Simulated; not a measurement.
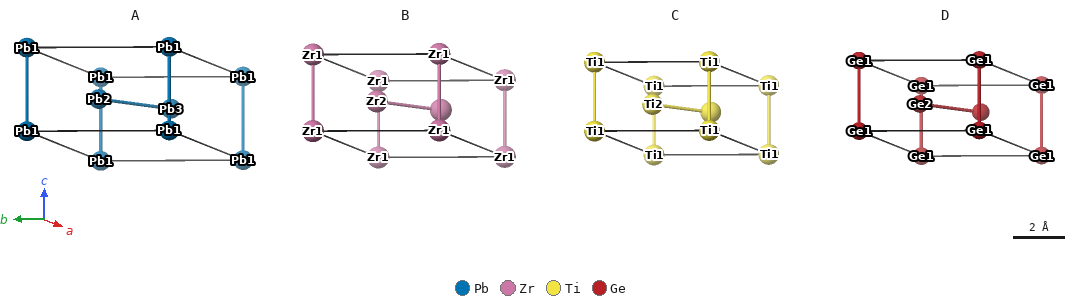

One structure type (space group P6/mmm for the parent) with different elements on its sites, each relaxed in cell and atoms to zero pressure (within 0.1 GPa). Style: ball-and-stick. Shown: the cell of the calculation, from a free direction.

These are results of DFT PBE, scalar-relativistic, plane waves, PAW, not measurements. (plane-wave cutoff 420 eV; occupations gaussian; smearing width 0.1 eV; no spin polarisation) The k-mesh is chosen for each cell (9×9×12, 12×12×14).

Give the formulas, and rank the crystals by volume per atom, smallest first.

C = Ti (17.1 Å³), D = Ge (19.3 Å³), B = Zr (23.1 Å³), A = Pb (32.1 Å³).

Cost: 4 of the runs behind this (PBE cell relaxation) took 5.8 s to 2 min of wall time each, on 1 to 4 threads of Intel Xeon 6975P-C (Granite Rapids), where recorded. Some shared hosts; development build.
